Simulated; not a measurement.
# In16SiSe16 (charge +1): single-point calculation (part 1 of 2)

In16SiSe16 (defect cell, 33 atoms in the cell, total charge +1), computed with DFT PBE, scalar-relativistic, plane waves, PAW, spin-polarised.

The structure derives from a Materials Project entry. Figures and captions count atoms from 1; the log counts them from 0 in places.

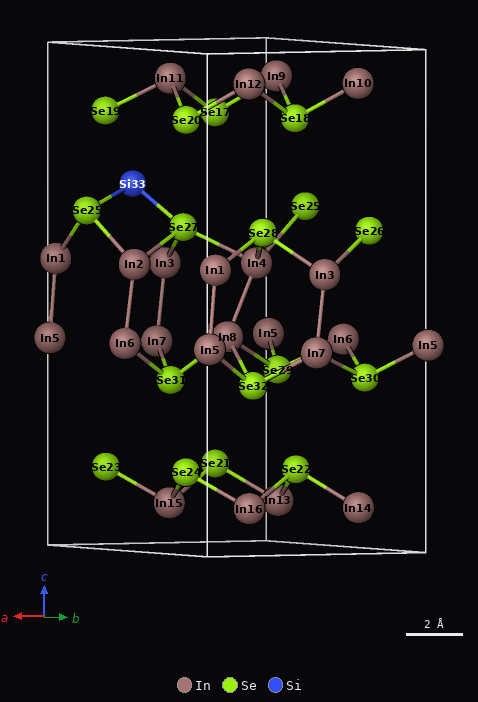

Fig. 1: The structure as given in the input (ball-and-stick view of the cell of the calculation, seen at an oblique angle; atoms are numbered from 1 in the order of the input). An atom can appear more than once, as a periodic image. Near neighbours in the periodic cell (some may lie outside the picture): In has 1 In at 2.81 to 2.96 Å and 3 Se at 2.63 to 3.11 Å; Se has 3 In at 2.63 to 2.85 Å; Se has 3 In at 2.72 to 3.11 Å and 1 Si at 2.48 to 2.56 Å; Si has 3 Se at 2.48 to 2.56 Å.

**Input file**
```yaml
crystal:
  lattice:
    - [8.094659, 0.0, 0.0]
    - [-4.047329, 7.01018, 0.0]
    - [0.0, 0.0, 18.052065]
  atoms:
    - { symbol: In, position: [-0.0453015942, -0.0115801294, 0.5695022994] }
    - { symbol: In, position: [-0.0474123115, 0.4768271723, 0.5690170027] }
    - { symbol: In, position: [0.4470017253, -0.0216940133, 0.5561889761] }
    - { symbol: In, position: [0.3649119154, 0.4388992995, 0.56586753] }
    - { symbol: In, position: [0.0070346146, 0.0232984067, 0.4128309906] }
    - { symbol: In, position: [0.0083967215, 0.494729736, 0.4125849409] }
    - { symbol: In, position: [0.508278003, 0.0105572468, 0.401773932] }
    - { symbol: In, position: [0.5730273133, 0.5420034186, 0.4232105269] }
    - { symbol: In, position: [0.2092629604, 0.3508553031, 0.9344858808] }
    - { symbol: In, position: [0.1969843319, 0.8450087359, 0.9311261831] }
    - { symbol: In, position: [0.6927725953, 0.3471347954, 0.9337906877] }
    - { symbol: In, position: [0.6932854298, 0.8402104763, 0.9339473003] }
    - { symbol: In, position: [0.2010920792, 0.3481477975, 0.0900871368] }
    - { symbol: In, position: [0.1959146973, 0.8452736436, 0.0874627128] }
    - { symbol: In, position: [0.6951200837, 0.3444561942, 0.0895114754] }
    - { symbol: In, position: [0.6945871552, 0.8443092537, 0.0896788487] }
    - { symbol: Se, position: [0.3646278255, 0.17846592, 0.8590100066] }
    - { symbol: Se, position: [0.3647947738, 0.6790941838, 0.8592799171] }
    - { symbol: Se, position: [0.8690716227, 0.1817230634, 0.8671601251], spin: 0.2 }
    - { symbol: Se, position: [0.8618023409, 0.6779544639, 0.8601463722] }
    - { symbol: Se, position: [0.3622655057, 0.1757982088, 0.1608752663] }
    - { symbol: Se, position: [0.3619419625, 0.6811582065, 0.1611853273] }
    - { symbol: Se, position: [0.8650600334, 0.1794889552, 0.1590197748] }
    - { symbol: Se, position: [0.8632946249, 0.6786485814, 0.1595148039] }
    - { symbol: Se, position: [0.0140107612, 0.263434982, 0.6715603213] }
    - { symbol: Se, position: [0.1265152453, 0.8183768638, 0.636905181] }
    - { symbol: Se, position: [0.6050182129, 0.3079902334, 0.6361310771], spin: 0.2 }
    - { symbol: Se, position: [0.6072727965, 0.8095126214, 0.636819131], spin: 0.2 }
    - { symbol: Se, position: [0.2119578826, 0.3604799021, 0.3507798462] }
    - { symbol: Se, position: [0.158440048, 0.8348290373, 0.3454962902] }
    - { symbol: Se, position: [0.6879651748, 0.342381167, 0.3336450767] }
    - { symbol: Se, position: [0.686763347, 0.8565193576, 0.3339582244] }
    - { symbol: Si, position: [0.6811914854, 0.0965575301, 0.7183000255], spin: 0.2 }
magnetization:
  spin_polarized: true
total_charge: 1
basis:
  ecutwfc: 420
  fft_grid_basis: typed
kpoints:
  mp_grid: { grid: [3, 3, 1] }
hamiltonian:
  xc: pbe
  pseudopotentials: { kind: paw }
scf:
  occupations: { method: gaussian, width: 0.05 }
output:
  forces: true
  stress: false
  eigenvalues: true
  bader: true
  write_density: true
  volumetric_format: npy
  populations: true
```

Launched with:
```bash
dft run input.yaml --threads 4 --pin off --max-ram 10240MiB --backend cpu --events-out ev --progress --plain --runs-dir out
```

**What the program printed**
```
Engine: dft, aarch64-unknown-linux-gnu
Pseudopotentials: kind: paw
Pseudopotential: In, paw, valence charge 13, recommended cutoff 420 eV (normal), In.paw
Pseudopotential: Se, paw, valence charge 16, recommended cutoff 420 eV (normal), Se.paw
Pseudopotential: Si, paw, valence charge 4, recommended cutoff 420 eV (normal), Si.paw
Functional definition: PBE
  parameter kappa = 0.804
  parameter beta = 0.06672455060314922
  exchange = pbe_x(kappa = kappa, mu = beta*pi^2/3)
  correlation = pbe_c(beta = beta)
Crystal: 33 atoms, lattice volume = 1024.365 Å³
Basis set: ecut = 420 eV, 20083 PW (Γ), exchange–correlation on 120×120×250 points (8 copies of the dense FFT grid, shifted against one another)
Bands: 281, of which v1, the nominal top of the filled ones, is band 234 counted from 1 (233 counted from 0)
Symmetry: 1 space group operations
Space group: P1 (ITA 1), of the structure as read, at distance tolerance 1.0e-4 Å
Magnetic group: BNS 1.1 (UNI 1), of the structure as read, at distance tolerance 1.0e-4 Å
k-points: 5 of 9 (time reversal used)
Non-local potential: In, projectors of the file, l = 0: 2, l = 1: 2, l = 2: 2, l = 3: 2
Non-local potential: Se, projectors of the file, l = 0: 2, l = 1: 2, l = 2: 3, l = 3: 1
Non-local potential: Si, projectors of the file, l = 0: 2, l = 1: 2, l = 2: 2
PAW form: soft (Blöchl's): semilocal exchange-correlation on the pseudo side does not see the compensation charge
PAW one-centre angular grid: In, 590 points (default); XC on 64 Gauss nodes
PAW one-centre angular grid: Se, 590 points (default); XC on 64 Gauss nodes
PAW one-centre angular grid: Si, 110 points (default); XC on 64 Gauss nodes
Initial density: superposition of atomic densities (chi_scale 0.1, normalization cell, long waves kept (reshape's long-wave potential 0.87 eV rms))
Starting moments: Σ|m| = 0.8 μB on 4 of 33 sites
Initial wavefunctions: pseudopotential atomic-orbital guess
Functional: x = pbe(κ = 0.804, μ = 0.2195149727645171), c = pbe(β = 0.06672455060314922)
SCF iter   1: F=—  HF=-177750.926700 eV  |F-HF|=—  |Δ(HF+E_count)|=         —  Δρ=2.57e-2 (↑2.57e-2 ↓2.47e-2)  dr2=1.53e2  dr2_m=1.70e-1  M=0.186 μB ∫|m|=0.217 μB  β_m=0.30  ethr=3.10e-3  ⟨swp⟩=6.0  Hψ=11030  notcnv=0  defer=4
preconditioner: auto → Resta (q_TF=auto, 2.394 Å⁻¹)  ε∞=3.0  [insulator: Δε(μ)=0.055 eV  Ē_g=14.385 eV  σ=0.050 eV  W_gap=0.53  n_scr=222 (ndim 8)  ℏωp=20.3 eV  f_vac=0.076  D(μ)=8.07/eV (n_scr^D=36)  ε∞_Penn≈3.0]
spin=Collinear: Resta preconditioning applied to the charge; magnetization (m = ρ↑ − ρ↓) channel mixes plain (no charge-response kernel on spin).
SCF iter   2: F=—  HF=-177730.026855 eV  |F-HF|=—  |Δ(HF+E_count)|=    2.09e1  Δρ=1.23e-2 (↑1.23e-2 ↓1.16e-2)  dr2=1.49e1  dr2_m=8.58e-2  M=0.136 μB ∫|m|=0.175 μB  β_m=0.30  ethr=3.10e-3  ⟨swp⟩=3.0  Hψ=4876  notcnv=0  defer=422
preconditioner: auto → Kerker (q_TF=auto, 2.394 Å⁻¹)  [metal: Δε(μ)=0.005 eV  Ē_g=13.924 eV  σ=0.050 eV  W_gap=0.05  n_scr=222 (ndim 8)  ℏωp=20.3 eV  f_vac=0.078  D(μ)=15.87/eV (n_scr^D=80)]
spin=Collinear: Kerker preconditioning applied to the charge; magnetization (m = ρ↑ − ρ↓) channel mixes plain (no charge-response kernel on spin).
SCF iter   3: F=—  HF=-177728.399106 eV  |F-HF|=—  |Δ(HF+E_count)|=    1.63e0  Δρ=8.45e-3 (↑8.45e-3 ↓7.97e-3)  dr2=8.46e0  dr2_m=4.23e-2  M=0.141 μB ∫|m|=0.172 μB  β_m=0.30  ethr=3.10e-3  ⟨swp⟩=2.0  Hψ=3288  notcnv=0  defer=422
SCF iter   4: F=—  HF=-177727.253762 eV  |F-HF|=—  |Δ(HF+E_count)|=    1.15e0  Δρ=3.16e-3 (↑2.94e-3 ↓3.16e-3)  dr2=2.71e0  dr2_m=2.08e-2  M=0.164 μB ∫|m|=0.187 μB  β_m=0.30  ethr=1.81e-3  ⟨swp⟩=3.2  Hψ=2943  notcnv=0  defer=422
SCF iter   5: F=—  HF=-177727.129935 eV  |F-HF|=—  |Δ(HF+E_count)|=   1.24e-1  Δρ=2.77e-3 (↑2.53e-3 ↓2.77e-3)  dr2=1.33e0  dr2_m=1.03e-2  M=0.200 μB ∫|m|=0.219 μB  β_m=0.30  ethr=5.80e-4  ⟨swp⟩=2.4  Hψ=3292  notcnv=0  defer=422
SCF iter   6: F=—  HF=-177727.043905 eV  |F-HF|=—  |Δ(HF+E_count)|=   8.60e-2  Δρ=1.68e-3 (↑1.47e-3 ↓1.68e-3)  dr2=4.17e-1  dr2_m=5.21e-3  M=0.245 μB ∫|m|=0.261 μB  β_m=0.30  ethr=2.84e-4  ⟨swp⟩=4.8  Hψ=4847  notcnv=0  defer=422
SCF iter   7: F=—  HF=-177727.027479 eV  |F-HF|=—  |Δ(HF+E_count)|=   1.64e-2  Δρ=1.23e-3 (↑1.22e-3 ↓1.23e-3)  dr2=4.86e-1  dr2_m=2.75e-3  M=0.276 μB ∫|m|=0.293 μB  β_m=0.30  ethr=8.93e-5  ⟨swp⟩=3.0  Hψ=5251  notcnv=0  defer=420
SCF iter   8: F=—  HF=-177727.007745 eV  |F-HF|=—  |Δ(HF+E_count)|=   1.97e-2  Δρ=7.81e-4 (↑7.81e-4 ↓6.61e-4)  dr2=1.18e-1  dr2_m=1.55e-3  M=0.327 μB ∫|m|=0.344 μB  β_m=0.30  ethr=8.93e-5  ⟨swp⟩=3.4  Hψ=5048  notcnv=0  defer=420
SCF iter   9: F=—  HF=-177726.993035 eV  |F-HF|=—  |Δ(HF+E_count)|=   1.47e-2  Δρ=5.73e-4 (↑5.73e-4 ↓5.05e-4)  dr2=4.37e-2  dr2_m=1.01e-3  M=0.378 μB ∫|m|=0.398 μB  β_m=0.30  ethr=2.52e-5  ⟨swp⟩=4.2  Hψ=4755  notcnv=0  defer=420
SCF iter  10: F=—  HF=-177726.993661 eV  |F-HF|=—  |Δ(HF+E_count)|=   6.26e-4  Δρ=4.36e-4 (↑4.36e-4 ↓4.29e-4)  dr2=2.26e-2  dr2_m=8.10e-4  M=0.431 μB ∫|m|=0.454 μB  β_m=0.30  ethr=9.37e-6  ⟨swp⟩=2.5  Hψ=4916  notcnv=0  defer=418
SCF iter  11: F=—  HF=-177726.994313 eV  |F-HF|=—  |Δ(HF+E_count)|=   6.51e-4  Δρ=3.66e-4 (↑3.15e-4 ↓3.66e-4)  dr2=1.19e-2  dr2_m=7.68e-4  M=0.491 μB ∫|m|=0.517 μB  β_m=0.30  ethr=4.83e-6  ⟨swp⟩=2.8  Hψ=5012  notcnv=0  defer=415
SCF iter  12: F=—  HF=-177726.995498 eV  |F-HF|=—  |Δ(HF+E_count)|=   1.19e-3  Δρ=3.60e-4 (↑3.11e-4 ↓3.60e-4)  dr2=9.12e-3  dr2_m=8.21e-4  M=0.553 μB ∫|m|=0.583 μB  β_m=0.30  ethr=2.54e-6  ⟨swp⟩=2.3  Hψ=2537  notcnv=0  defer=414
SCF iter  13: F=—  HF=-177726.996105 eV  |F-HF|=—  |Δ(HF+E_count)|=   6.07e-4  Δρ=3.33e-4 (↑3.25e-4 ↓3.33e-4)  dr2=4.02e-3  dr2_m=8.87e-4  M=0.617 μB ∫|m|=0.652 μB  β_m=0.30  ethr=1.95e-6  ⟨swp⟩=2.0  Hψ=3707  notcnv=0  defer=414
SCF iter  14: F=—  HF=-177726.997410 eV  |F-HF|=—  |Δ(HF+E_count)|=   1.30e-3  Δρ=3.38e-4 (↑3.38e-4 ↓3.38e-4)  dr2=3.00e-3  dr2_m=9.52e-4  M=0.680 μB ∫|m|=0.719 μB  β_m=0.30  ethr=8.61e-7  ⟨swp⟩=2.0  Hψ=2896  notcnv=0  defer=414
SCF iter  15: F=—  HF=-177726.998391 eV  |F-HF|=—  |Δ(HF+E_count)|=   9.81e-4  Δρ=3.41e-4 (↑3.41e-4 ↓3.21e-4)  dr2=9.40e-4  dr2_m=9.59e-4  M=0.738 μB ∫|m|=0.783 μB  β_m=0.30  ethr=6.43e-7  ⟨swp⟩=2.0  Hψ=4158  notcnv=0  defer=414
SCF iter  16: F=—  HF=-177726.999753 eV  |F-HF|=—  |Δ(HF+E_count)|=   1.36e-3  Δρ=3.27e-4 (↑3.27e-4 ↓3.19e-4)  dr2=6.37e-4  dr2_m=9.39e-4  M=0.790 μB ∫|m|=0.840 μB  β_m=0.30  ethr=2.01e-7  ⟨swp⟩=2.3  Hψ=4834  notcnv=0  defer=412
SCF iter  17: F=—  HF=-177727.001034 eV  |F-HF|=—  |Δ(HF+E_count)|=   1.28e-3  Δρ=3.06e-4 (↑3.06e-4 ↓3.02e-4)  dr2=3.44e-4  dr2_m=8.45e-4  M=0.833 μB ∫|m|=0.889 μB  β_m=0.30  ethr=1.36e-7  ⟨swp⟩=2.3  Hψ=4720  notcnv=0  defer=410
Mixer restart at iter 17: flushing history
spin-set hold released at iteration 17 (site moments' squared step at or under half its running peak, from the soft ceiling on): the magnetisation degrees of freedom join the quasi-Newton model from the next iteration; the mixer history was flushed
SCF iter  18: F=—  HF=-177727.002194 eV  |F-HF|=—  |Δ(HF+E_count)|=   1.16e-3  Δρ=2.84e-4 (↑2.77e-4 ↓2.84e-4)  dr2=3.56e-4  dr2_m=7.26e-4  M=0.868 μB ∫|m|=0.929 μB  β_m=0.49  ethr=7.37e-8  ⟨swp⟩=2.0  Hψ=3798  notcnv=0  defer=410
preconditioner: auto → Resta (q_TF=auto, 2.394 Å⁻¹)  ε∞=3.2  [insulator: Δε(μ)=0.076 eV  Ē_g=13.616 eV  σ=0.050 eV  W_gap=0.72  n_scr=222 (ndim 8)  ℏωp=20.3 eV  f_vac=0.127  D(μ)=6.62/eV (n_scr^D=24)  ε∞_Penn≈3.2]
spin=Collinear: Resta preconditioning applied to the charge; magnetization (m = ρ↑ − ρ↓) channel mixes plain (no charge-response kernel on spin).
SCF iter  19: F=—  HF=-177727.005169 eV  |F-HF|=—  |Δ(HF+E_count)|=   2.98e-3  Δρ=1.44e-4 (↑1.37e-4 ↓1.44e-4)  dr2=8.74e-5  dr2_m=1.79e-4  M=0.945 μB ∫|m|=1.026 μB  β_m=0.71  ethr=7.37e-8  ⟨swp⟩=3.0  Hψ=4832  notcnv=0  defer=410
SCF iter  20: F=—  HF=-177727.005993 eV  |F-HF|=—  |Δ(HF+E_count)|=   8.24e-4  Δρ=7.09e-5 (↑7.09e-5 ↓5.87e-5)  dr2=3.64e-4  dr2_m=3.35e-5  M=0.977 μB ∫|m|=1.083 μB  β_m=0.61  ethr=1.87e-8  ⟨swp⟩=3.0  Hψ=5816  notcnv=0  defer=410
SCF iter  21: F=—  HF=-177727.006034 eV  |F-HF|=—  |Δ(HF+E_count)|=   4.11e-5  Δρ=2.49e-5 (↑2.49e-5 ↓2.24e-5)  dr2=3.43e-5  dr2_m=4.01e-6  M=0.972 μB ∫|m|=1.074 μB  β_m=0.72  ethr=1.87e-8  ⟨swp⟩=2.8  Hψ=3904  notcnv=0  defer=410
SCF iter  22: F=—  HF=-177727.006029 eV  |F-HF|=—  |Δ(HF+E_count)|=   5.84e-6  Δρ=2.30e-5 (↑2.30e-5 ↓2.08e-5)  dr2=2.31e-5  dr2_m=3.99e-6  M=0.968 μB ∫|m|=1.067 μB  β_m=0.65  ethr=7.34e-9  ⟨swp⟩=2.2  Hψ=3897  notcnv=0  defer=410
SCF iter  23: F=—  HF=-177727.006038 eV  |F-HF|=—  |Δ(HF+E_count)|=   8.89e-6  Δρ=1.53e-5 (↑1.53e-5 ↓1.45e-5)  dr2=3.66e-6  dr2_m=1.95e-6  M=0.969 μB ∫|m|=1.069 μB  β_m=0.72  ethr=4.95e-9  ⟨swp⟩=2.0  Hψ=2979  notcnv=0  defer=410
SCF iter  24: F=—  HF=-177727.006045 eV  |F-HF|=—  |Δ(HF+E_count)|=   7.59e-6  Δρ=3.92e-6 (↑3.92e-6 ↓3.46e-6)  dr2=4.62e-7  dr2_m=1.12e-7  M=0.971 μB ∫|m|=1.072 μB  β_m=0.78  ethr=7.84e-10  ⟨swp⟩=3.0  Hψ=4487  notcnv=0  defer=410
SCF iter  25: F=—  HF=-177727.006046 eV  |F-HF|=—  |Δ(HF+E_count)|=   5.08e-7  Δρ=1.25e-6 (↑1.12e-6 ↓1.25e-6)  dr2=1.96e-8  dr2_m=1.16e-8  M=0.971 μB ∫|m|=1.073 μB  β_m=0.82  ethr=2.14e-11  ⟨swp⟩=10.5  Hψ=16741  notcnv=0
SCF iter  26: F=—  HF=-177727.006046 eV  |F-HF|=—  |Δ(HF+E_count)|=   5.19e-8  Δρ=2.97e-7 (↑2.97e-7 ↓2.67e-7)  dr2=2.77e-9  dr2_m=4.96e-10  M=0.971 μB ∫|m|=1.073 μB  β_m=0.79  ethr=4.20e-12  ⟨swp⟩=3.5  Hψ=7405  notcnv=0
SCF iter  27: F=-177727.006046 eV  HF=-177727.006046 eV  |F-HF|=2.91e-10  |Δ(HF+E_count)|=   3.14e-9  Δρ=1.10e-7 (↑1.10e-7 ↓9.80e-8)  dr2=2.87e-10  dr2_m=7.18e-11  M=0.971 μB ∫|m|=1.073 μB  ethr=1.00e-12  ⟨swp⟩=3.0  Hψ=6911  notcnv=0
SCF 1 converged in 27 iterations: F = -177727.006046 eV  dr2 = 2.87e-10
  greatest PAW one-centre occupation: 1.000 electrons in one spin orbital (limit 2), on the Se atom at site 31 (counted from 0), in its partial waves of l = 2
```

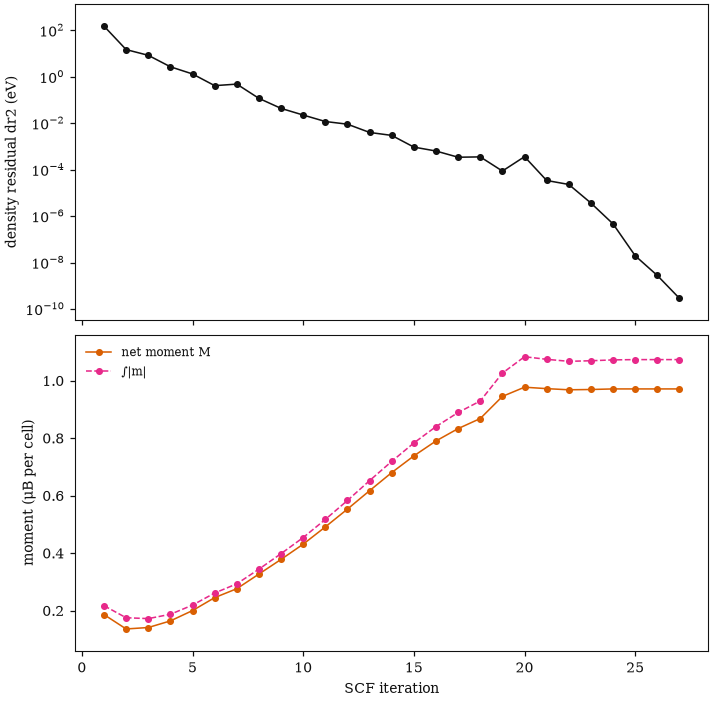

Fig. 2: Convergence of the self-consistent field: density residual dr2 and magnetic moment against the SCF iteration. The residual comes down, with one marked jump up, by a factor of about 4, at step 20. The net moment goes from 0.2 to 1.0 μB per cell.

```
SCF converged after 27 iterations
Magnetization: 0.9711 μB (233.9856 up, 233.0144 down)
Absolute magnetization: 1.0580 μB (∫|ρ↑−ρ↓|, with the PAW one-centre terms)
Spin contamination: 0.0035 ħ² per cell (⟨S²⟩ above its minimum at these occupations)
Per-site moments (μB) at R_I (Å): [(0.007826259003536324, 1.1086790013400922), (0.007850982283088793, 1.109567211074343), (0.002151314517385754, 1.1045951528416764), (0.07436880053892393, 1.2074890634971134), (0.00030415938983977724, 1.0857706185198683), (0.0003023592181257054, 1.0860174445601547), (-0.0006244523558895952, 1.0863685140374428), (0.08465099236082856, 1.1357797544392276), (0.002938322565900366, 1.102246157454219), (0.0010077769590660186, 1.1034147264348733), (0.0011686754975558356, 1.1003290841560507), (0.001159949201304172, 1.10070794414083), (0.002425903568180719, 1.0989517587724627), (0.0010650762630974192, 1.1010751978012128), (0.0005418801978934871, 1.098017159495368), (0.0005094128255117041, 1.0978794659833921), (0.011209870844850135, 1.1003290841560507), (0.01076263849278319, 1.10070794414083), (0.004673407323168271, 1.1041189706703178), (0.005288201036576978, 1.10273355383493), (0.008712514508415306, 1.0992571891021456), (0.008558943404912565, 1.0990710680440055), (0.012780940652831222, 1.0981199525393393), (0.005303128067076527, 1.0978794659833921), (0.02500787661483697, 1.0234148380376213), (0.00719552748250455, 1.1045951528416764), (0.01601751785232128, 1.0569072545181377), (0.015574503705270474, 1.0541032360883316), (0.014817931796944074, 1.0857706185198683), (0.0012737527910581215, 1.0949952979604856), (0.06994436118649934, 1.0863685140374428), (0.07069317423280272, 1.0868629722579617), (0.04163419395299844, 1.0234148380376213)]
Free energy (F): -177727.006046 eV
Harris-Foulkes:  -177727.006046 eV  (|F-HF|=2.91e-10)
Internal energy: -177727.003714 eV  (E = F + TS)
E sigma→0 (E₀):  -177727.004880 eV
Entropy (-TS):   -0.002332 eV (-0.071 meV/atom)
Fermi energy:    6.174456 eV
--- Per-component energies (eV) ---
  E_band       = -7671.498001
  E_kinetic    = 5793.424772
  E_local      = -67298.620097  (includes V_loc(G=0)·N_el)
  E_nonlocal   = -3630.610429
  E_hartree    = 30998.899651
  E_xc         = -5150.623825
  E_vxc        = -3182.914739  (∫ρ·V_xc dr)
  E_paw        = -97569.694246  (= ΣΔE_a)
  E_vpaw       = -1350.567738  (= ΣTr[D̂ρ^β])
  E_aug_tail   = -0.009165  (compensation charges beyond the density's cutoff)
  E_ewald      = -40869.770374
  E_smearing   = -0.002332  (= −TS)
  E_closure    = -0.000000  (closes the sum)
  E_deformation_potential = 11.897031  (in the stress; not in F)
  Σ components = -177727.006046   (vs F -177727.006046, Δ=0.00e0)
```

The run behind this (33 atoms in its input) took 8.1 min on 4 threads of Arm Neoverse V1, with a peak memory of 6 GiB. The host was shared, so the time is rough. The program was a development build.
